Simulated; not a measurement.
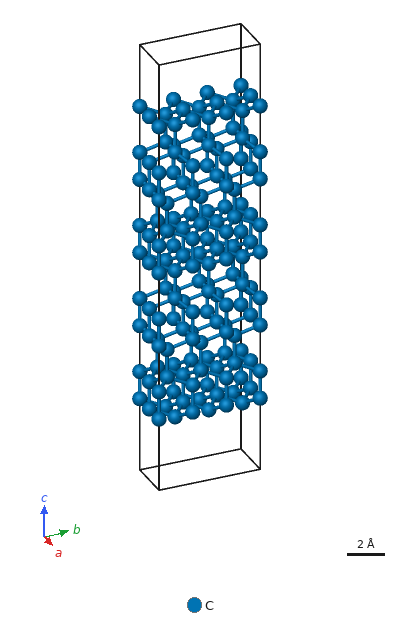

Figure 1. The input geometry (ball-and-stick view of the 2 × 3 repeat of the cell, with the vacuum cut short, seen slightly off an axis). An atom can appear more than once, as a periodic image. Near neighbours in the periodic cell (some may lie outside the picture): C has 3 C at 1.54 Å; C has 4 C at 1.54 to 1.56 Å.

## Single-point calculation, with input and output: C (part 1 of 2)

The run: single-point calculation of C (slab, 18 atoms in the cell). Method and program: DFT PBEsol, scalar-relativistic, plane waves, PAW, no spin polarisation.

The structure derives from an entry of the Crystallography Open Database. It belongs to a series of runs on one base structure; here: vacuum: 7. Figures and captions count atoms from 1; the log counts them from 0 in places.

**Input**
```yaml
crystal:
  lattice:
    - [2.5053676376, 0.0, 0.0]
    - [-1.2526838188, 2.16971202, 0.0]
    - [0.0, 0.0, 24.0470113982]
  atoms:
    - { symbol: C, position: [0.3333333333, 0.6666666667, 0.1455482323] }
    - { symbol: C, position: [0.0, 0.0, 0.1670613126] }
    - { symbol: C, position: [0.0, 0.0, 0.2309548659] }
    - { symbol: C, position: [0.6666666667, 0.3333333333, 0.2524679463] }
    - { symbol: C, position: [0.6666666667, 0.3333333333, 0.317395846] }
    - { symbol: C, position: [0.0, 0.0, 0.3389089264] }
    - { symbol: C, position: [0.0, 0.0, 0.4028024797] }
    - { symbol: C, position: [0.3333333333, 0.6666666667, 0.4243155601] }
    - { symbol: C, position: [0.3333333333, 0.6666666667, 0.4892434598] }
    - { symbol: C, position: [0.0, 0.0, 0.5107565402] }
    - { symbol: C, position: [0.0, 0.0, 0.5746500935] }
    - { symbol: C, position: [0.6666666667, 0.3333333333, 0.5961631738] }
    - { symbol: C, position: [0.6666666667, 0.3333333333, 0.6610910736] }
    - { symbol: C, position: [0.0, 0.0, 0.682604154] }
    - { symbol: C, position: [0.0, 0.0, 0.7464977072] }
    - { symbol: C, position: [0.3333333333, 0.6666666667, 0.7680107876] }
    - { symbol: C, position: [0.3333333333, 0.6666666667, 0.8329386874] }
    - { symbol: C, position: [0.0, 0.0, 0.8544517677] }
basis:
  ecutwfc: 420
kpoints:
  mp_grid: { grid: [12, 12, 1] }
hamiltonian:
  xc: pbesol
scf:
  occupations: { method: gaussian, width: 0.05 }
output:
  forces: true
  stress: true
  eigenvalues: true
efield:
  axis: 3
  dipole_correction: true
  ramp_width: 0.04
```

Hardware: 2 threads of Intel Xeon (Emerald Rapids), 32 GiB of memory available, shared host.

Run as:
```bash
dft run input.yaml --threads 2 --pin off --max-ram 5120MiB --backend cpu --events-out ev --progress --plain --runs-dir out
```

**Output**
```
Engine: dft, x86_64-unknown-linux-gnu
Pseudopotentials: kind: paw
Pseudopotential: C, paw, valence charge 4, recommended cutoff 420 eV (normal), C.paw
Functional definition: PBEsol
  exchange = pbesol_x
  correlation = pbesol_c
Crystal: 18 atoms, lattice volume = 130.718 Å³
Basis set: ecut = 420 eV, 2547 PW (Γ), exchange–correlation on 36×36×324 points (8 copies of the dense FFT grid, shifted against one another)
Bands: 54, of which v1, the nominal top of the filled ones, is band 36 counted from 1 (35 counted from 0)
Symmetry: 6 space group operations
Space group: P3m1 (ITA 156), of the structure as read, at distance tolerance 5.1e-5 Å
k-points: 19 of 144 (time reversal used)
Non-local potential: C, projectors of the file, l = 0: 2, l = 1: 2, l = 2: 1
PAW form: soft (Blöchl's): semilocal exchange-correlation on the pseudo side does not see the compensation charge
PAW frozen core: C, regenerated for the run's functional, and the local potential with it (the file was generated under x = pbe(κ = 0.804, μ = 0.2195149727645171), c = pbe(β = 0.06672455060314922))
PAW one-centre angular grid: C, 110 points (default); XC on 64 Gauss nodes
Initial density: superposition of atomic densities (neutral atoms: chi_scale 0, normalization atom), corrected by the library's trained network
Initial wavefunctions: pseudopotential atomic-orbital guess
Functional: x = pbesol(κ = 0.804, μ = 0.12345679012345678), c = pbesol(β = 0.046)
SCF iter   1: F=—  HF=-4435.054798 eV  |F-HF|=—  |Δ(HF+E_count)|=         —  Δρ=5.25e-2  dr2=6.05e1  ethr=1.77e-3  p=0.027 e·Å  D=3.76e-2 V/Å  ΔV_dip=-0.90 eV  dr2_dipole=1.81e2  V_vac-E_F(+/−)=5.92/6.83 eV  ⟨swp⟩=7.7  Hψ=5341  notcnv=0  defer=165
efield: sawtooth ramp at fractional position 0.9800 (placed from the atoms, in the widest stretch of the axis that holds none; the zero of the levels goes with the place), width 0.0400; the density the first Hamiltonian is built on has a dipole p = 0.027 e·Å; the dipole correction subtracts the counter field D = 3.76e-2 V/Å, which shifts the + side's vacuum level by -0.90 eV against the − side's; the planar-averaged density in the ramp window peaks in size at 4.2e-3 e/Å³
preconditioner: auto → LDOS  [metal: Δε(μ)=0.038 eV  Ē_g=16.431 eV  σ=0.050 eV  W_gap=0.41  n_scr=18 (ndim 8)  ℏωp=27.6 eV  f_vac=0.175  D(μ)=2.82/eV (n_scr^D=14)  β→1.0]
SCF iter   2: F=—  HF=-4435.993728 eV  |F-HF|=—  |Δ(HF+E_count)|=   9.39e-1  Δρ=6.15e-2  dr2=6.76e1  ethr=1.77e-3  p=-0.029 e·Å  D=-4.01e-2 V/Å  ΔV_dip=0.96 eV  dr2_dipole=2.01e2  V_vac-E_F(+/−)=5.81/4.87 eV  ⟨swp⟩=3.0  Hψ=1413  notcnv=0  defer=210
preconditioner: auto → Resta (q_TF=auto, 2.470 Å⁻¹)  ε∞=3.8  [insulator: Δε(μ)=0.598 eV  Ē_g=16.459 eV  σ=0.050 eV  W_gap=1.00  n_scr=18 (ndim 8)  ℏωp=27.6 eV  f_vac=0.181  D(μ)=0.00/eV (n_scr^D=0)  ε∞_Penn≈3.8  vacuum switching on, ρ_ref=2.0e-2 e/Å³  β→0.5]
SCF iter   3: F=—  HF=-4435.949941 eV  |F-HF|=—  |Δ(HF+E_count)|=   4.38e-2  Δρ=5.65e-2  dr2=6.73e1  ethr=1.77e-3  p=-0.036 e·Å  D=-4.92e-2 V/Å  ΔV_dip=1.18 eV  dr2_dipole=2.00e2  V_vac-E_F(+/−)=6.13/4.96 eV  ⟨swp⟩=2.1  Hψ=1141  notcnv=0  defer=204
SCF iter   4: F=—  HF=-4434.656192 eV  |F-HF|=—  |Δ(HF+E_count)|=    1.29e0  Δρ=2.64e-2  dr2=1.21e1  ethr=1.77e-3  p=0.006 e·Å  D=7.75e-3 V/Å  ΔV_dip=-0.19 eV  dr2_dipole=3.49e1  V_vac-E_F(+/−)=6.05/6.25 eV  ⟨swp⟩=2.4  Hψ=1545  notcnv=0  defer=190
SCF iter   5: F=—  HF=-4434.600824 eV  |F-HF|=—  |Δ(HF+E_count)|=   5.54e-2  Δρ=1.06e-2  dr2=8.39e-1  ethr=1.77e-3  p=0.011 e·Å  D=1.47e-2 V/Å  ΔV_dip=-0.35 eV  dr2_dipole=1.91e0  V_vac-E_F(+/−)=5.92/6.28 eV  ⟨swp⟩=1.2  Hψ=1183  notcnv=0  defer=187
SCF iter   6: F=—  HF=-4434.650251 eV  |F-HF|=—  |Δ(HF+E_count)|=   4.94e-2  Δρ=3.27e-2  dr2=2.06e1  ethr=1.17e-3  p=0.004 e·Å  D=4.87e-3 V/Å  ΔV_dip=-0.12 eV  dr2_dipole=6.10e1  V_vac-E_F(+/−)=5.92/6.05 eV  ⟨swp⟩=1.4  Hψ=819  notcnv=0  defer=198  recentre
SCF iter   7: F=—  HF=-4435.054623 eV  |F-HF|=—  |Δ(HF+E_count)|=   4.04e-1  Δρ=5.43e-2  dr2=6.56e1  ethr=1.17e-3  p=-0.013 e·Å  D=-1.77e-2 V/Å  ΔV_dip=0.43 eV  dr2_dipole=1.95e2  V_vac-E_F(+/−)=6.24/5.83 eV  ⟨swp⟩=1.6  Hψ=1123  notcnv=0  defer=200
SCF iter   8: F=—  HF=-4435.656293 eV  |F-HF|=—  |Δ(HF+E_count)|=   6.02e-1  Δρ=5.47e-2  dr2=6.60e1  ethr=1.17e-3  p=0.045 e·Å  D=6.30e-2 V/Å  ΔV_dip=-1.51 eV  dr2_dipole=2.00e2  V_vac-E_F(+/−)=5.06/6.58 eV  ⟨swp⟩=2.4  Hψ=1884  notcnv=0  defer=220
SCF iter   9: F=—  HF=-4434.865064 eV  |F-HF|=—  |Δ(HF+E_count)|=   7.91e-1  Δρ=5.32e-2  dr2=6.40e1  ethr=1.17e-3  p=0.021 e·Å  D=2.86e-2 V/Å  ΔV_dip=-0.69 eV  dr2_dipole=1.93e2  V_vac-E_F(+/−)=5.60/6.30 eV  ⟨swp⟩=2.4  Hψ=949  notcnv=0  defer=217
SCF iter  10: F=—  HF=-4434.765167 eV  |F-HF|=—  |Δ(HF+E_count)|=   9.99e-2  Δρ=4.49e-2  dr2=4.32e1  ethr=1.17e-3  p=-0.005 e·Å  D=-6.57e-3 V/Å  ΔV_dip=0.16 eV  dr2_dipole=1.29e2  V_vac-E_F(+/−)=6.06/5.92 eV  ⟨swp⟩=1.7  Hψ=1190  notcnv=0  defer=201
SCF iter  11: F=—  HF=-4434.613086 eV  |F-HF|=—  |Δ(HF+E_count)|=   1.52e-1  Δρ=1.93e-2  dr2=8.13e0  ethr=1.17e-3  p=0.006 e·Å  D=8.62e-3 V/Å  ΔV_dip=-0.21 eV  dr2_dipole=2.47e1  V_vac-E_F(+/−)=5.81/6.04 eV  ⟨swp⟩=2.2  Hψ=875  notcnv=0  defer=201
SCF iter  12: F=—  HF=-4434.594051 eV  |F-HF|=—  |Δ(HF+E_count)|=   1.90e-2  Δρ=8.67e-3  dr2=1.57e0  ethr=1.17e-3  p=0.003 e·Å  D=4.22e-3 V/Å  ΔV_dip=-0.10 eV  dr2_dipole=4.71e0  V_vac-E_F(+/−)=5.83/5.95 eV  ⟨swp⟩=1.1  Hψ=1137  notcnv=0  defer=202
SCF iter  13: F=—  HF=-4434.590231 eV  |F-HF|=—  |Δ(HF+E_count)|=   3.82e-3  Δρ=3.85e-3  dr2=4.36e-2  ethr=1.17e-3  p=-0.001 e·Å  D=-9.31e-4 V/Å  ΔV_dip=0.02 eV  dr2_dipole=1.76e-4  V_vac-E_F(+/−)=5.84/5.84 eV  ⟨swp⟩=1.2  Hψ=835  notcnv=0  defer=203
SCF iter  14: F=—  HF=-4434.591259 eV  |F-HF|=—  |Δ(HF+E_count)|=   1.03e-3  Δρ=8.33e-3  dr2=1.44e0  ethr=6.05e-5  p=-0.001 e·Å  D=-1.50e-3 V/Å  ΔV_dip=0.04 eV  dr2_dipole=4.30e0  V_vac-E_F(+/−)=5.79/5.77 eV  ⟨swp⟩=1.8  Hψ=958  notcnv=0  defer=211
SCF iter  15: F=—  HF=-4434.588212 eV  |F-HF|=—  |Δ(HF+E_count)|=   3.05e-3  Δρ=6.92e-3  dr2=9.81e-1  ethr=6.05e-5  p=-0.003 e·Å  D=-3.68e-3 V/Å  ΔV_dip=0.09 eV  dr2_dipole=2.94e0  V_vac-E_F(+/−)=5.77/5.70 eV  ⟨swp⟩=1.3  Hψ=817  notcnv=0  defer=211
SCF iter  16: F=—  HF=-4434.585777 eV  |F-HF|=—  |Δ(HF+E_count)|=   2.43e-3  Δρ=3.95e-3  dr2=3.29e-1  ethr=6.05e-5  p=-0.004 e·Å  D=-5.47e-3 V/Å  ΔV_dip=0.13 eV  dr2_dipole=9.85e-1  V_vac-E_F(+/−)=5.74/5.63 eV  ⟨swp⟩=1.2  Hψ=840  notcnv=0  defer=212
SCF iter  17: F=—  HF=-4434.585032 eV  |F-HF|=—  |Δ(HF+E_count)|=   7.45e-4  Δρ=1.57e-4  dr2=5.57e-4  ethr=6.05e-5  p=-0.004 e·Å  D=-6.14e-3 V/Å  ΔV_dip=0.15 eV  dr2_dipole=1.54e-3  V_vac-E_F(+/−)=5.73/5.60 eV  ⟨swp⟩=1.3  Hψ=982  notcnv=0  defer=214
SCF iter  18: F=—  HF=-4434.584982 eV  |F-HF|=—  |Δ(HF+E_count)|=   5.03e-5  Δρ=1.72e-4  dr2=5.55e-4  ethr=7.74e-7  p=-0.004 e·Å  D=-6.05e-3 V/Å  ΔV_dip=0.15 eV  dr2_dipole=1.68e-3  V_vac-E_F(+/−)=5.73/5.60 eV  ⟨swp⟩=1.9  Hψ=1206  notcnv=0  defer=214
SCF iter  19: F=—  HF=-4434.584988 eV  |F-HF|=—  |Δ(HF+E_count)|=   6.31e-6  Δρ=4.06e-4  dr2=3.57e-3  ethr=7.71e-7  p=-0.004 e·Å  D=-5.91e-3 V/Å  ΔV_dip=0.14 eV  dr2_dipole=1.07e-2  V_vac-E_F(+/−)=5.72/5.60 eV  ⟨swp⟩=1.0  Hψ=811  notcnv=0  defer=214  recentre
SCF iter  20: F=—  HF=-4434.584982 eV  |F-HF|=—  |Δ(HF+E_count)|=   5.53e-6  Δρ=2.14e-4  dr2=9.61e-4  ethr=7.71e-7  p=-0.004 e·Å  D=-6.03e-3 V/Å  ΔV_dip=0.14 eV  dr2_dipole=2.89e-3  V_vac-E_F(+/−)=5.73/5.60 eV  ⟨swp⟩=1.0  Hψ=811  notcnv=0  defer=214
SCF iter  21: F=—  HF=-4434.584978 eV  |F-HF|=—  |Δ(HF+E_count)|=   4.37e-6  Δρ=4.28e-5  dr2=3.82e-5  ethr=7.71e-7  p=-0.004 e·Å  D=-6.00e-3 V/Å  ΔV_dip=0.14 eV  dr2_dipole=1.14e-4  V_vac-E_F(+/−)=5.73/5.60 eV  ⟨swp⟩=1.0  Hψ=811  notcnv=0  defer=214
SCF iter  22: F=—  HF=-4434.584999 eV  |F-HF|=—  |Δ(HF+E_count)|=   2.12e-5  Δρ=8.65e-6  dr2=1.26e-6  ethr=5.30e-8  p=-0.004 e·Å  D=-5.99e-3 V/Å  ΔV_dip=0.14 eV  dr2_dipole=3.75e-6  V_vac-E_F(+/−)=5.73/5.60 eV  ⟨swp⟩=1.3  Hψ=937  notcnv=0  defer=214
SCF iter  23: F=—  HF=-4434.584999 eV  |F-HF|=—  |Δ(HF+E_count)|=   1.00e-8  Δρ=8.74e-6  dr2=1.46e-6  ethr=1.76e-9  p=-0.004 e·Å  D=-5.99e-3 V/Å  ΔV_dip=0.14 eV  dr2_dipole=4.28e-6  V_vac-E_F(+/−)=5.73/5.60 eV  ⟨swp⟩=1.8  Hψ=941  notcnv=0  defer=214
SCF iter  24: F=—  HF=-4434.584999 eV  |F-HF|=—  |Δ(HF+E_count)|=  5.12e-10  Δρ=3.16e-6  dr2=1.83e-7  ethr=1.76e-9  p=-0.004 e·Å  D=-5.99e-3 V/Å  ΔV_dip=0.14 eV  dr2_dipole=5.55e-7  V_vac-E_F(+/−)=5.73/5.60 eV  ⟨swp⟩=1.0  Hψ=811  notcnv=0  defer=214
SCF iter  25: F=-4434.584999 eV  HF=-4434.584999 eV  |F-HF|=1.53e-7  |Δ(HF+E_count)|=   1.71e-9  Δρ=1.24e-6  dr2=3.77e-8  ethr=1.39e-10  p=-0.004 e·Å  D=-5.99e-3 V/Å  ΔV_dip=0.14 eV  dr2_dipole=1.16e-7  V_vac-E_F(+/−)=5.73/5.60 eV  ⟨swp⟩=20.7  Hψ=6278  notcnv=0
WARN: efield: at this solve's end the planar-averaged density reaches 2.19e-3 e/Å³ inside the ramp window [0.9384, 0.0616] (bound 1e-5 e/Å³); the window's nearer edge stands 2.02 Å from this solve's nearest atom along the axis. Its work functions, free energy, forces, stress, dipole, levels and responses can be off, and this figure does not tell by how much. The cell may have no vacuum along `efield.axis`. A short vacuum, a low `basis.ecutwfc` or `basis.ecutrho_ratio` and negative occupations (`scf.occupations.method`) can put density there. See the manual's quickstart, § The vacuum guard
SCF 1 converged in 25 iterations: F = -4434.584999 eV  dr2 = 3.77e-8
  greatest PAW one-centre occupation: 0.657 electrons in one spin orbital (limit 2), on the C atom at site 0 (counted from 0), in its partial waves of l = 0
```

Time and hardware: the PBEsol single point behind this (18 atoms in its input) took 6.1 s of wall time on 2 threads of Intel Xeon Platinum 8559C (Emerald Rapids). The machine was shared, and the program was a development build.
